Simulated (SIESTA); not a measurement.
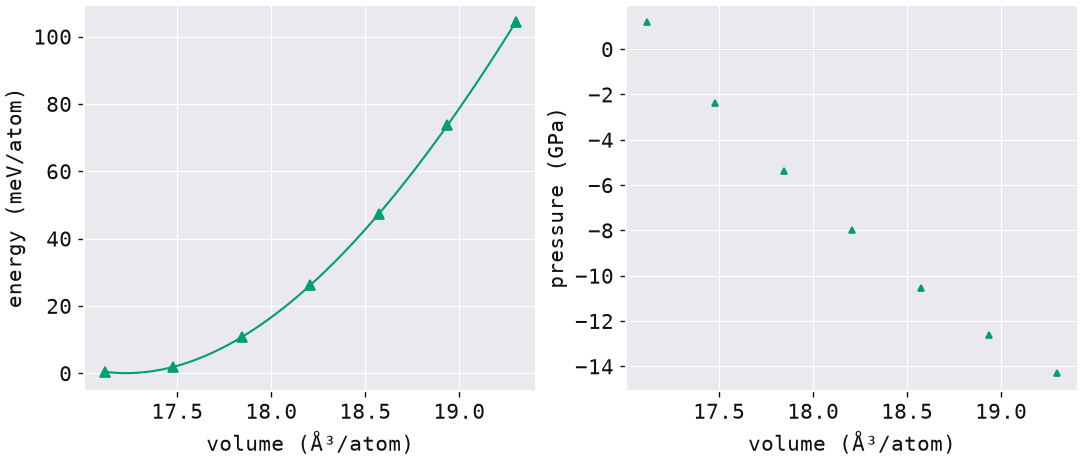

Energy and pressure against volume for Au, space group Im-3m (No. 229).

A third-order Birch–Murnaghan fit gives V0 = 17.23 Å³/atom, B0 = 167 GPa and B′ = 4.9. The energy rises from 0 meV/atom at volume 17.11 Å³/atom to 104 meV/atom at 19.30 Å³/atom. The pressure falls from 1.19 GPa at volume 17.11 Å³/atom to −14.30 GPa at 19.30 Å³/atom, and changes sign near 17.24 Å³/atom.

Computed with SIESTA 5.4.2: DFT in numerical atomic orbitals with pseudopotentials, no spin polarisation; energies at scaled volumes of the given cell, shape and fractions fixed, counted from the fit's minimum, third-order Birch-Murnaghan fit. Level: PBEsol.

k mesh 11×11×11; occupations Fermi–Dirac; smearing width 0.05 eV; potentials PseudoDojo 0.4 standard, converted to PSML, two zetas on semicore shells; program settings basis DZP, mesh cutoff 800 Ry.

Cell as given: a = 2.870 Å, b = 2.870 Å, c = 2.870 Å, α = 109.47°, β = 109.47°, γ = 109.47°; 1 atom.

Note: mulliken charges mean little with such far-reaching orbitals; short basis over semicore shells; spin-orbit coupling left out, heavy elements.

Timing: the PBEsol equation of state behind this took 1.9 min of wall time on one thread of Arm Neoverse V1. The host was shared with other jobs, which can slow a run.
